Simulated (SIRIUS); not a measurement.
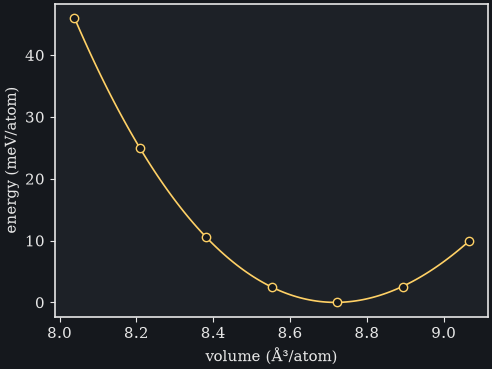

The figure shows the energy against volume.

Method: all-electron LAPW DFT, no spin polarisation; energies at scaled volumes of the given cell, shape and fractions fixed, counted from the fit's minimum, third-order Birch-Murnaghan fit (SIRIUS 7.12.0). Level: RPBE.

> For which of these solids was it computed?
A. TiB₂, P6/mmm (No. 191)
B. MgB₂, P6/mmm (No. 191)
C. Mo, Im-3m (No. 229)

A, TiB₂: energy from 0.03 meV/atom to 46.01 meV/atom, V0 8.718 Å³/atom, B0 244 GPa. The others give: MgB₂, energy from 0.06 meV/atom to 28.21 meV/atom, V0 9.834 Å³/atom, B0 146 GPa; Mo, energy from 0.46 meV/atom to 59.79 meV/atom, V0 15.98 Å³/atom, B0 251 GPa.

For MgB₂, limits of the calculation: shape and atomic fractions are frozen while scaling, which makes layered, chain and framework solids too stiff.

For TiB₂, limits of the calculation: shape and atomic fractions are frozen while scaling, which makes layered, chain and framework solids too stiff.

Time and hardware: 3 timed runs behind this (RPBE equation of state) took 2.8 to 8.7 min of wall time each, on one thread of Arm Neoverse V1 or Arm Neoverse V2. The hosts were shared with other jobs, which can slow a run.
